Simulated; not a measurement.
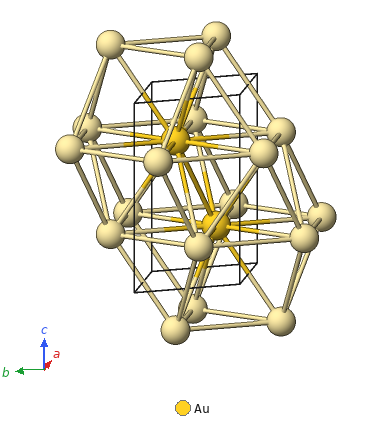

The figure gives a ball-and-stick picture of the atoms, viewed from a general direction. Thin lines show the simulation cell, with boundary atoms drawn in all their periodic places. Bonded atoms from the next cells complete the picture, in fainter colours.

This input was run:
```yaml
crystal:
  lattice:
    - [1.411309965, -2.555933025, 0.0]
    - [1.411309965, 2.555933025, 0.0]
    - [0.0, 0.0, 4.89316961]
  atoms:
    - { symbol: Au, position: [0.66532797, 0.33467203, 0.25] }
    - { symbol: Au, position: [0.33467203, 0.66532797, 0.75] }
basis:
  ecutwfc: 420
kpoints:
  mp_grid: { grid: [16, 16, 10] }
hamiltonian:
  xc: pbe
scf:
  occupations: { method: gaussian, width: 0.1 }
output:
  forces: true
  stress: true
  eigenvalues: true
  populations: true
  write_density: true
  write_potential: true
  elf: true
  volumetric_format: npy
```
Run as:
```sh
dft run input.yaml --threads 1 --pin off --max-ram 2560MiB --backend cpu --events-out ev --progress --plain --runs-dir out
```

Setup: DFT PBE, scalar-relativistic, plane waves, PAW; an energy cutoff of 420 eV, a 16×16×10 sampling of the Brillouin zone, Gaussian smearing of 0.1 eV, no spin polarisation.

> Does it come out as a metal, or with a gap?

No gap: in this calculation bands cross the Fermi level.

> What is the pressure at this volume?

The computed pressure is 3.2 GPa (compressed: it would expand). The stress isn't hydrostatic: its largest component is 4.5 GPa in size.

Source of the structure: a structure listed in the Materials Project. Earlier steps of the study may have refined or changed the cell and positions. It was run through an electronic-structure code as a DFT input.

Timing: the PBE single point behind this (2 atoms in its input) took 26 s of wall time on one thread of Intel Xeon at 2.7 GHz, with a peak memory of 0.53 GiB. The host was shared, and the program was a development build.
